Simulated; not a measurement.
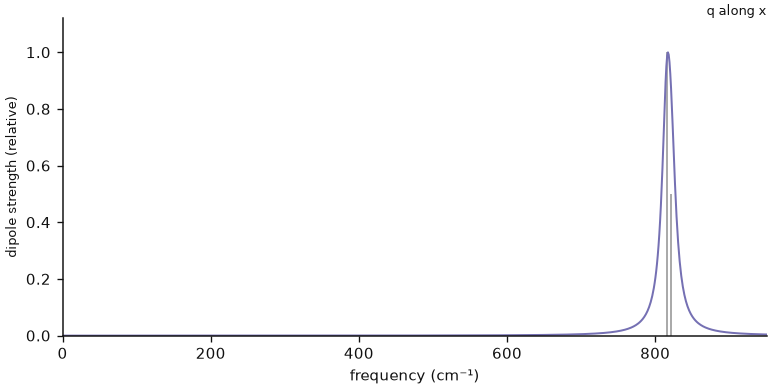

The picture above shows the polar optical modes, transverse and longitudinal, approaching the zone centre along x. Lines are broadened by Lorentzians of 16 cm⁻¹ full width; the spectrum is scaled to its strongest line.

Method: optical phonons of an insulator on the approach to the zone centre along x, y and z with the field of polar modes, imaginary frequencies are negative; plane waves with PAW datasets. Level: PBEsol, no spin polarisation.

> For which of these solids was it computed?
A. BP, F-43m (No. 216), 11.5 Å³/atom
B. GaAs, F-43m (No. 216), 23.0 Å³/atom
C. HfO₂, Fm-3m (No. 225), 10.7 Å³/atom

A, BP: strongest line at 815.9, highest clear line at 821.8 cm⁻¹. The others give: HfO₂, strongest line at 239.8, highest clear line at 619.8 cm⁻¹; GaAs, strongest line at 257.7, highest clear line at 274.9 cm⁻¹.

For BP, limits of the calculation: a crossing between the sampled k points may be missed; response not fully shown to be converged on the k mesh.

For GaAs, limits of the calculation: a crossing between the sampled k points may be missed; response not fully shown to be converged on the k mesh.

Run times: 3 timed runs behind this (PBEsol phonon) took 9 s to 3.2 min of wall time each, on one thread of AMD EPYC 9R45 (Zen 5) or Intel Xeon Platinum 8259CL (Skylake/Cascade Lake). The hosts were shared, so the times are rough. The program was a development build.
